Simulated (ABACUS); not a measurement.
# Geometry relaxation of CsI (part 1 of 2)

System: CsI (Pm-3m, 2 atoms in the cell).
Method: Kohn-Sham DFT of a periodic cell, r2SCAN, SG15 ONCV 1.2 PBE, no spin polarisation (ABACUS 3.10.1).

The structure derives from an entry of the Crystallography Open Database.

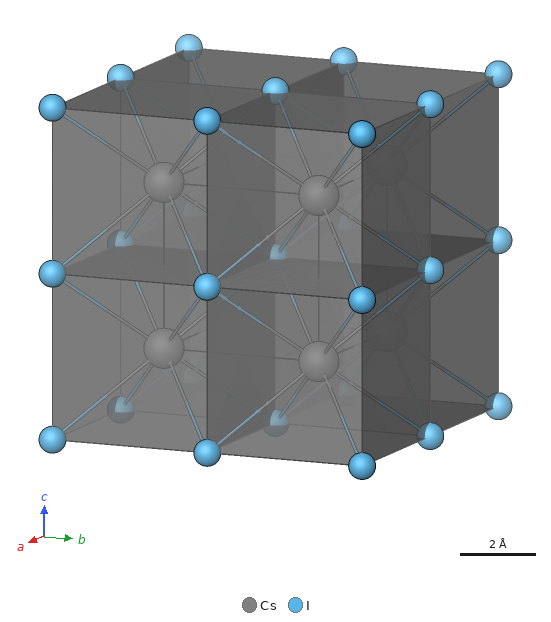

The starting structure (polyhedral view of the cell of the calculation, seen slightly off an axis; polyhedra are completed across the faces of the cell).

Input file:
```python
"""ABACUS run from a structure file: ASE reads it, the script writes STRU, KPT and INPUT."""
import re
import subprocess
import spglib
from ase import Atoms
from ase.io import read
from ase.units import Bohr

atoms = read("CsI.cif")
cell, frac, numbers = spglib.standardize_cell((atoms.cell[:], atoms.get_scaled_positions(), atoms.numbers), to_primitive=True, symprec=1e-4)
atoms = Atoms(numbers=numbers, cell=cell, scaled_positions=frac, pbc=True)  # the primitive cell
atoms = atoms[(-atoms.numbers).argsort(kind="stable")]  # ABACUS lists atoms element by element
pseudo = {'Cs': 'Cs_ONCV_PBE-1.2.upf', 'I': 'I_ONCV_PBE-1.2.upf'}
orbital = {}
magmoms = None
kmesh = [4, 4, 4]
params = {
    'suffix': 'CsI',
    'calculation': 'cell-relax',
    'basis_type': 'pw',
    'pseudo_dir': './',
    'symmetry': 1,
    'dft_functional': 'MGGA_X_R2SCAN+MGGA_C_R2SCAN',
    'ecutwfc': 82,
    'pseudo_rcut': 10,
    'nspin': 1,
    'nbands': 17,
    'ks_solver': 'dav',
    'smearing_method': 'fd',
    'smearing_sigma': 0.00367493,
    'scf_thr': 1e-08,
    'scf_nmax': 100,
    'mixing_type': 'broyden',
    'mixing_beta': 0.7,
    'cal_force': 1,
    'cal_stress': 1,
    'mixing_tau': 1,
    'relax_nmax': 60,
    'force_thr_ev': 0.01,
    'relax_method': 'cg',
    'out_stru': 1,
    'stress_thr': 0.5,
    'kpar': 4,
}

symbols = atoms.get_chemical_symbols()
elements = list(dict.fromkeys(symbols))
lines = ["ATOMIC_SPECIES"] + [f"{e} {atoms.get_masses()[symbols.index(e)]:.4f} {pseudo[e]}" for e in elements]
if orbital:
    lines += ["", "NUMERICAL_ORBITAL"] + [orbital[e] for e in elements]
lines += ["", "LATTICE_CONSTANT", f"{1 / Bohr:.10f}", "", "LATTICE_VECTORS"]
lines += [" ".join(f"{x:.10f}" for x in v) for v in atoms.cell]
lines += ["", "ATOMIC_POSITIONS", "Direct"]
for e in elements:
    lines += ["", e, "0.0", str(symbols.count(e))]
    for i, p in enumerate(atoms.get_scaled_positions(wrap=False)):
        if symbols[i] == e:
            mag = "" if magmoms is None else " mag " + " ".join(str(x) for x in (magmoms[i] if isinstance(magmoms[i], list) else [magmoms[i]]))
            lines.append(" ".join(f"{x:.10f}" for x in p) + " 1 1 1" + mag)
open("STRU", "w").write("\n".join(lines) + "\n")
open("KPT", "w").write("K_POINTS\n0\nGamma\n%d %d %d 0 0 0\n" % tuple(kmesh))
open("INPUT", "w").write("INPUT_PARAMETERS\n" + "".join(f"{k:<20s}{v}\n" for k, v in params.items()))

done = subprocess.run(['mpirun', '-np', '4', 'abacus'])
if done.returncode:
    raise SystemExit(done.returncode)
log = open("OUT.CsI/running_cell-relax.log").read()
print("final energy (eV):", re.findall(r"FINAL_ETOT_IS (\S+)", log))
```

File CsI.cif:
```
data_CsI
_cell_length_a 4.56670000
_cell_length_b 4.56670000
_cell_length_c 4.56670000
_cell_angle_alpha 90.00000000
_cell_angle_beta 90.00000000
_cell_angle_gamma 90.00000000
_space_group_name_H-M_alt 'Pm-3m'
_space_group_name_Hall '-P 4 2 3'
_space_group_IT_number 221
loop_
_space_group_symop_operation_xyz
'x,y,z'
'-x,-y,-z'
'-y,x,z'
'y,-x,-z'
'-x,-y,z'
'x,y,-z'
'y,-x,z'
'-y,x,-z'
'x,-y,-z'
'-x,y,z'
'-y,-x,-z'
'y,x,z'
'-x,y,-z'
'x,-y,z'
'y,x,-z'
'-y,-x,z'
'z,x,y'
'-z,-x,-y'
'z,-y,x'
'-z,y,-x'
'z,-x,-y'
'-z,x,y'
'z,y,-x'
'-z,-y,x'
'-z,x,-y'
'z,-x,y'
'-z,-y,-x'
'z,y,x'
'-z,-x,y'
'z,x,-y'
'-z,y,x'
'z,-y,-x'
'y,z,x'
'-y,-z,-x'
'x,z,-y'
'-x,-z,y'
'-y,z,-x'
'y,-z,x'
'-x,z,y'
'x,-z,-y'
'-y,-z,x'
'y,z,-x'
'-x,-z,-y'
'x,z,y'
'y,-z,-x'
'-y,z,x'
'x,-z,y'
'-x,z,-y'
loop_
_atom_site_label
_atom_site_type_symbol
_atom_site_symmetry_multiplicity
_atom_site_Wyckoff_symbol
_atom_site_fract_x
_atom_site_fract_y
_atom_site_fract_z
_atom_site_occupancy
Cs1 Cs 1 a 0.0000000000 0.0000000000 0.0000000000 1
I1 I 1 b 0.5000000000 0.5000000000 0.5000000000 1
```

File INPUT:
```
INPUT_PARAMETERS
suffix              CsI
calculation         cell-relax
basis_type          pw
pseudo_dir          ./
symmetry            1
dft_functional      MGGA_X_R2SCAN+MGGA_C_R2SCAN
ecutwfc             82
pseudo_rcut         10
nspin               1
nbands              17
ks_solver           dav
smearing_method     fd
smearing_sigma      0.00367493
scf_thr             1e-08
scf_nmax            100
mixing_type         broyden
mixing_beta         0.7
cal_force           1
cal_stress          1
mixing_tau          1
relax_nmax          60
force_thr_ev        0.01
relax_method        cg
out_stru            1
stress_thr          0.5
kpar                4
```

File STRU:
```
ATOMIC_SPECIES
Cs 132.9055 Cs_ONCV_PBE-1.2.upf
I 126.9045 I_ONCV_PBE-1.2.upf

LATTICE_CONSTANT
1.8897261258

LATTICE_VECTORS
4.5667000000 0.0000000000 0.0000000000
0.0000000000 4.5667000000 0.0000000000
0.0000000000 0.0000000000 4.5667000000

ATOMIC_POSITIONS
Direct

Cs
0.0
1
0.0000000000 0.0000000000 0.0000000000 1 1 1

I
0.0
1
0.5000000000 0.5000000000 0.5000000000 1 1 1
```

File KPT:
```
K_POINTS
0
Gamma
4 4 4 0 0 0
```

Command:
```bash
OMP_NUM_THREADS=1 python run_abacus.py > log
```

What the program printed:
```
ABACUS v3.10.1

               Atomic-orbital Based Ab-initio Computation at UStc

 ------------------------------------------------------------------------------------

 READING GENERAL INFORMATION
                           global_out_dir = OUT.CsI/
                           global_in_card = INPUT
                               pseudo_dir = ./
                              orbital_dir =
                                    DSIZE = 4
                                    GSIZE = 1

 READING UNITCELL INFORMATION
                                    ntype = 2
                  lattice constant (Bohr) = 1.88973
              lattice constant (Angstrom) = 1

 READING ATOM TYPE 1
                               atom label = Cs
                      L=0, number of zeta = 1
                      L=1, number of zeta = 1
                      L=2, number of zeta = 1
             number of atom for this type = 1

 READING ATOM TYPE 2
                               atom label = I
                      L=0, number of zeta = 1
                      L=1, number of zeta = 1
                      L=2, number of zeta = 1
             number of atom for this type = 1

                        TOTAL ATOM NUMBER = 2
DIRECT COORDINATES
    atom                   x                   y                   z     mag                  vx                  vy                  vz
taud_Cs1            0.0000000000        0.0000000000        0.0000000000  0.0000        0.0000000000        0.0000000000        0.0000000000
taud_I1            0.5000000000        0.5000000000        0.5000000000  0.0000        0.0000000000        0.0000000000        0.0000000000

                          Volume (Bohr^3) = 642.694
                             Volume (A^3) = 95.2373

 Lattice vectors: (Cartesian coordinate: in unit of a_0)
              +4.5667                  +0                  +0
                   +0             +4.5667                  +0
                   +0                  +0             +4.5667
 Reciprocal vectors: (Cartesian coordinate: in unit of 2 pi/a_0)
            +0.218977                  -0                  +0
                   -0           +0.218977                  -0
                   +0                  -0           +0.218977
 The esolver type has been set to : ksdft_pw

                PAO radial cut off (Bohr) = 10

 Read in pseudopotential file is Cs_ONCV_PBE-1.2.upf
                     pseudopotential type = NC
          exchange-correlation functional = PBE
                 nonlocal core correction = 0
                        valence electrons = 9
                                     lmax = 2
                           number of zeta = 0
                     number of projectors = 6
                           L of projector = 0
                           L of projector = 0
                           L of projector = 1
                           L of projector = 1
                           L of projector = 2
                           L of projector = 2
 XC functional updated to : MGGA_X_R2SCAN+MGGA_C_R2SCAN
          exchange-correlation functional = MGGA_X_R2SCAN+MGGA_C_R2SCAN
                PAO radial cut off (Bohr) = 10

 Read in pseudopotential file is I_ONCV_PBE-1.2.upf
                     pseudopotential type = NC
          exchange-correlation functional = PBE
                 nonlocal core correction = 0
                        valence electrons = 17
                                     lmax = 2
                           number of zeta = 0
                     number of projectors = 6
                           L of projector = 0
                           L of projector = 0
                           L of projector = 1
                           L of projector = 1
                           L of projector = 2
                           L of projector = 2
 XC functional updated to : MGGA_X_R2SCAN+MGGA_C_R2SCAN
          exchange-correlation functional = MGGA_X_R2SCAN+MGGA_C_R2SCAN
     initial pseudo atomic orbital number = 0

 SETUP THE ELECTRONS NUMBER
            electron number of element Cs = 9
      total electron number of element Cs = 9
             electron number of element I = 17
       total electron number of element I = 17
            AUTOSET number of electrons:  = 26
                           occupied bands = 13
                                   NBANDS = 17
                                   NLOCAL = 18

%%%%%%%%%%%%%%%%%%%%%%%%%%%%%%%%%%%%%%%%%%%%%%%%%%%%%%%%%%%%%%%%%%%%%%%%%%%%%%%%%%%%%%%%%%%%%%%%%%%%%%%%%%
 Warning: the number of valence electrons in pseudopotential > 1 for Cs: [Xe] 6s1
 Warning: the number of valence electrons in pseudopotential > 7 for I: [Kr] 4d10 5s2 5p5
 Pseudopotentials with additional electrons can yield (more) accurate outcomes, but may be less efficient.
 If you're confident that your chosen pseudopotential is appropriate, you can safely ignore this warning.
%%%%%%%%%%%%%%%%%%%%%%%%%%%%%%%%%%%%%%%%%%%%%%%%%%%%%%%%%%%%%%%%%%%%%%%%%%%%%%%%%%%%%%%%%%%%%%%%%%%%%%%%%%

 SETUP THE PLANE WAVE BASIS
 energy cutoff for charge/potential (unit:Ry) = 328
            fft grid for charge/potential = [ 50, 50, 50 ]
                        fft grid division = [ 1, 1, 1 ]
        big fft grid for charge/potential = [ 50, 50, 50 ]
                                     nbxx = 125000
                                     nrxx = 125000

 SETUP PLANE WAVES FOR CHARGE/POTENTIAL
                    number of plane waves = 64373
                         number of sticks = 1941

 PARALLEL PW FOR CHARGE/POTENTIAL
     PROC   COLUMNS(POT)             PW
        1           1941          64373
 --------------- sum -------------------
        1           1941          64373
                            number of |g| = 518
                                  max |g| = 29.6335
                                  min |g| = 0

----------- Double Check Mixing Parameters Begin ------------
mixing_type: broyden
mixing_beta: 0.7
mixing_gg0: 1
mixing_gg0_min: 0.1
mixing_ndim: 8
----------- Double Check Mixing Parameters End ------------

 LATTICE VECTORS: (CARTESIAN COORDINATE: IN UNIT OF A0)
              +4.5667                  +0                  +0
                   +0             +4.5667                  +0
                   +0                  +0             +4.5667
                       right hand lattice = 1
                                   NORM_A = 4.5667
                                   NORM_B = 4.5667
                                   NORM_C = 4.5667
                           ALPHA (DEGREE) = 90
                           BETA  (DEGREE) = 90
                           GAMMA (DEGREE) = 90

 The lattice vectors have been changed (STRU_SIMPLE.cif)

(for optimal symmetric configuration:)
                             BRAVAIS TYPE = 1
                     BRAVAIS LATTICE NAME = 01. Cubic P (simple)
                                    ibrav = 1
                                    IBRAV = 1
                                  BRAVAIS = SIMPLE CUBIC
                       LATTICE CONSTANT A = 4.5667
Original cell was already a primitive cell.
                        ROTATION MATRICES = 48
              PURE POINT GROUP OPERATIONS = 48
                   SPACE GROUP OPERATIONS = 48
                              POINT GROUP = O_h
               POINT GROUP IN SPACE GROUP = O_h

 SETUP K-POINTS
                                    nspin = 1
                   Input type of k points = Monkhorst-Pack(Gamma)
                                   nkstot = 64
                       right hand lattice = 1
(for reciprocal lattice: )
                             BRAVAIS TYPE = 1
                     BRAVAIS LATTICE NAME = 01. Cubic P (simple)
                                    ibrav = 1
                       right hand lattice = 1
(for k-lattice: )
                             BRAVAIS TYPE = 1
                     BRAVAIS LATTICE NAME = 01. Cubic P (simple)
                                    ibrav = 1
                       right hand lattice = 1
                        ROTATION MATRICES = 48
                               nkstot_ibz = 10
K-POINTS REDUCTION ACCORDING TO SYMMETRY
     IBZ    DIRECT_X    DIRECT_Y    DIRECT_Z  WEIGHT  ibz2bz
       1  0.00000000  0.00000000  0.00000000  0.0156       0
       2  0.25000000  0.00000000  0.00000000  0.0938       1
       3  0.50000000  0.00000000  0.00000000  0.0469       2
       4  0.25000000  0.25000000  0.00000000  0.1875       5
       5  0.50000000  0.25000000  0.00000000  0.1875       6
       6  0.50000000  0.50000000  0.00000000  0.0469      10
       7  0.25000000  0.25000000  0.25000000  0.1250      21
       8  0.50000000  0.25000000  0.25000000  0.1875      22
       9  0.50000000  0.50000000  0.25000000  0.0938      26
      10  0.50000000  0.50000000  0.50000000  0.0156      42

                               nkstot now = 10
[... K-POINTS DIRECT COORDINATES: 10 rows ...]

           k-point number in this process = 3
       minimum distributed K point number = 2
[... stars of the k points ...]

[... K-POINTS CARTESIAN COORDINATES: 3 rows ...]

[... K-POINTS DIRECT COORDINATES: 3 rows ...]

 SETUP PLANE WAVES FOR WAVE FUNCTIONS
     energy cutoff for wavefunc (unit:Ry) = 82
              fft grid for wave functions = [ 50, 50, 50 ]
                    number of plane waves = 9045
                         number of sticks = 517

 PARALLEL PW FOR WAVE FUNCTIONS
     PROC   COLUMNS(POT)             PW
        1            517           9045
 --------------- sum -------------------
        1            517           9045

 SETUP NONLOCAL PSEUDOPOTENTIALS IN PLANE WAVE BASIS
 Cs non-local projectors:
 projector 1 L=0
 projector 2 L=0
 projector 3 L=1
 projector 4 L=1
 projector 5 L=2
 projector 6 L=2
 I non-local projectors:
 projector 1 L=0
 projector 2 L=0
 projector 3 L=1
 projector 4 L=1
 projector 5 L=2
 projector 6 L=2
      TOTAL NUMBER OF NONLOCAL PROJECTORS = 36

 Init Non-Local PseudoPotential table :
 Init Non-Local-Pseudopotential done.

                                     npwx = 8121

 -------------------------------------------
 STEP OF RELAXATION : 1
 -------------------------------------------
                                 init_chg = atomic

 PW ALGORITHM --------------- ION=   1  ELEC=   1--------------------------------

 Notice: Threshold on eigenvalues was too large.
 hsover_error=0.26 > DRHO=0.194458
 Origin diag ethr = 0.01
 New diag ethr = 0.000747917

 Density error is 0.194150615456
                          Error Threshold = 0.00074791717247
----------------------------------------------------------
     Energy           Rydberg                 eV
----------------------------------------------------------
 E_KohnSham     -238.5776199190      -3246.0150461770
 E_Harris       -234.3147189845      -3188.0153034579
 E_Fermi        0.4664849542         6.3468534088
----------------------------------------------------------

 PW ALGORITHM --------------- ION=   1  ELEC=   2--------------------------------

 Density error is 0.0112836937277
                          Error Threshold = 0.000746733136369
----------------------------------------------------------
     Energy           Rydberg                 eV
----------------------------------------------------------
 E_KohnSham     -238.6289540361      -3246.7134826715
 E_Harris       -238.1778423209      -3240.5757929103
 E_Fermi        0.4768081038         6.4873070642
----------------------------------------------------------

 PW ALGORITHM --------------- ION=   1  ELEC=   3--------------------------------
```
